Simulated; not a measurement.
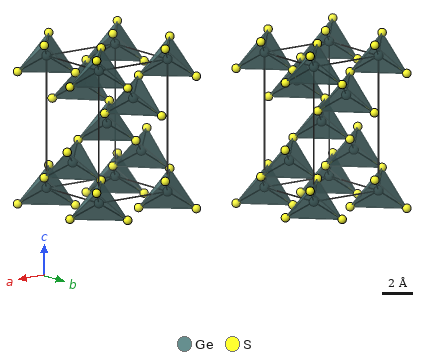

Two geometries of solid GeS2 (set up in I-42d), drawn at one scale. One is the start of a relaxation, the other its converged end. The picture is a polyhedral view of the conventional cell (2 times the calculation's cell), seen from a free direction. Lengths and directions refer to the drawn axes.

Method: DFT PBE+D3(BJ), scalar-relativistic, plane waves, PAW. Settings: plane-wave cutoff 420 eV; k-point mesh 6 × 6 × 6; occupations gaussian; smearing width 0.02 eV; no spin polarisation; cell and atoms relaxed; force threshold 0.005 eV/Å; at most 50 steps.

### Which of the two is the end point?

The right one is the relaxed one. Case: relaxed again under DFT PBE+D3(BJ), scalar-relativistic, plane waves, PAW. Over 5 accepted moves (6 points after the start) the energy falls by 14.5 meV per atom. The largest force component goes from 0.019 to under 0.0001 eV/Å. The pressure goes from −1.66 to 0.00 GPa. The SCF was repeated once at an unchanged geometry on a basis and grid sized afresh for the cell, which shifted the energy by 0.2 meV per atom at most. The largest moves relative to the cell, 0.13 Å, are those of S atoms. Ge stays in place. Cell: a = b 5.793 → 5.456 Å (−5.8 %), c 9.109 → 9.283 Å (+1.9 %). Volume −9.6 %. Near-neighbour distances that change, for instance: Ge–S 2.253 → 2.241 Å. Bond angles that change, for instance: Ge–S–Ge 109.7° → 106.1°. The space group stays I-42d (No. 122).

The PBE+D3(BJ) cell relaxation behind this (6 atoms in its input) took 94 s on one thread of Arm Neoverse V1. Command: `dft run input.yaml --threads 1 --pin off --max-ram 2560MiB --backend cpu --events-out ev --progress --plain --runs-dir out`. The host was shared with other jobs. The program was a development build.
